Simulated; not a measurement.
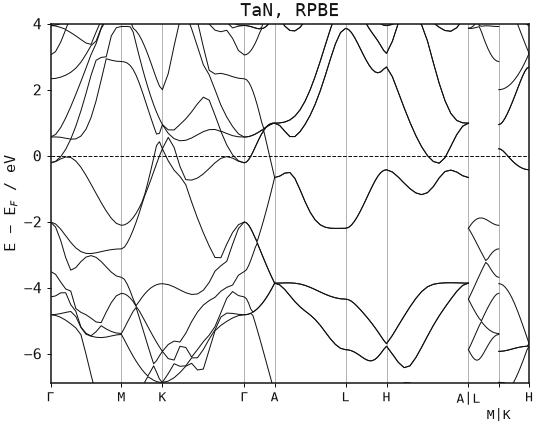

Describe the figure.

Band structure of NiAs-type TaN, space group P6_3/mmc (No. 194), 4 atoms in the cell (a = 2.922 Å, c = 5.917 Å (hexagonal axes)). RPBE, built-in PAW, no spin polarisation, no spin-orbit coupling, 10×10×5 k mesh, 420 eV cutoff, Fermi-Dirac smearing of 0.05 eV. Energies are counted from the Fermi level.

A metal: 4 bands cross the Fermi level along this path. Bands cross the Fermi level on Γ–M, M–K, K–Γ, Γ–A, H–A and K–H, and not on A–L, L–H and L–M. At H the nearest levels lie 0.43 eV below and 2.68 eV above the Fermi level.

Spin-orbit coupling is left out, which matters for Ta. The PAW data sets were made with another functional. The k mesh is thin for a metal, so its Fermi level is uncertain. The cell is at 4 GPa in this functional. The usual form of TaN is the ε phase (P-62m).

A run of the RPBE band structure behind this (4 atoms in its input) took 3.9 s (wall time) on one thread of Intel Xeon at 2.3 GHz, with a peak memory of 0.36 GiB. The host was shared, so the time is rough. The program was a development build.
